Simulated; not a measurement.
## Electronic structure of CuCl in real space

```
CELL_PARAMETERS angstrom
5.20780 0.00000 0.00000
0.00000 0.00000 -5.20780
0.00000 5.20780 0.00000
ATOMIC_POSITIONS crystal
Cu 0.50000 0.50000 0.00000
Cu 0.00000 0.50000 0.50000
Cu 0.00000 0.00000 0.00000
Cu 0.50000 0.00000 0.50000
Cl 0.25000 0.75000 0.25000
Cl 0.75000 0.75000 0.75000
Cl 0.75000 0.25000 0.25000
Cl 0.25000 0.25000 0.75000
```

Space group F-43m; computed without spin polarisation.

Method: DFT LDA, scalar-relativistic, plane waves, PAW.

Core electrons are frozen (PAW), and the valence fields are smoothed inside the atomic spheres.

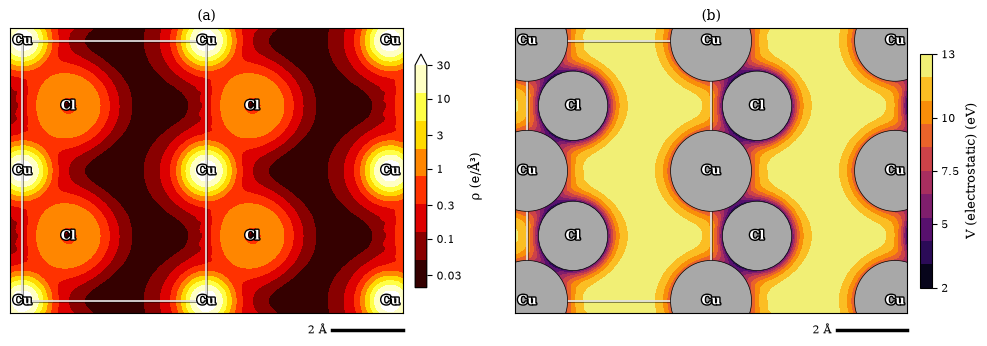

Figure 1. (a) valence pseudo-density; (b) electrostatic potential energy of an electron on the (110) plane of the conventional cell. Grey discs cover the atomic cores in the potential map.

What does the map show?

Answer.
- The section cuts through Cu and Cl sites.
- Cu–Cl (2.26 Å): ρ at the midpoint is about 0.54 e/Å³.
- Between the atoms the lowest density in this plane is 0.02 e/Å³.
- Outside the cores the potential energy rises away from the atoms and is highest about 2.3 Å from the nearest atoms; its zero is arbitrary.

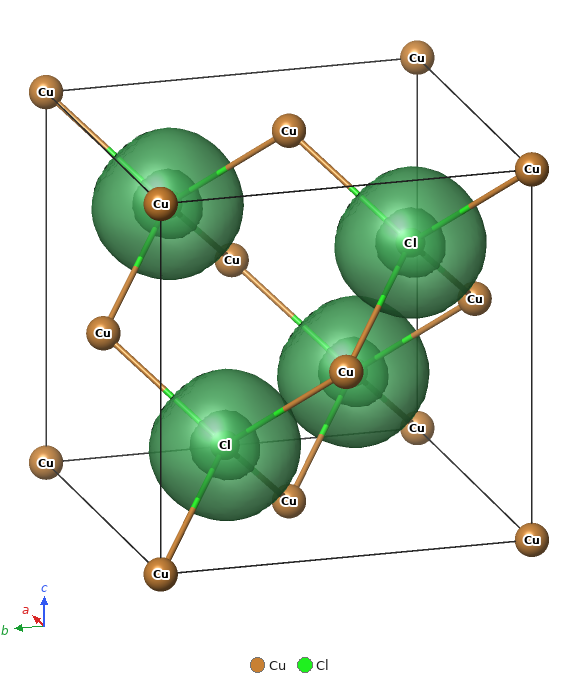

Figure 2. Isosurface of the electron localisation function at 0.75 (green), seen at an oblique angle. Only the valence region is drawn (cores and ρ < 0.01 e/Å³ removed). Sticks mark near contacts.

Describe the localisation domains.

Answer. The surface consists of four regions wrapped around Cl (the valence shell of each), counted in one cell of 8 atoms. Any copies at cell faces, edges or corners count once. Along the contacts the grid gives the following. Cu–Cl (2.26 Å): the ELF peaks at about 0.85 in the valence shell of Cl, 0.7 Å from its nucleus, and is about 0.35 at the midpoint.

Does the calculation give a band gap?

Answer. It is gapped, with a Kohn–Sham gap of 0.63 eV on the k-point mesh (the band edges may lie off the mesh, which would make the gap smaller).

The LDA cell relaxation behind this (2 atoms in its input) took 58 s (wall time) on one thread of Arm Neoverse N1, with a peak memory of 0.35 GiB. Command: `dft run input.yaml --threads 1 --pin off --max-ram 2560MiB --backend cpu --events-out ev --progress --plain --runs-dir out`. The host was shared, so the time is rough. The program was a development build.
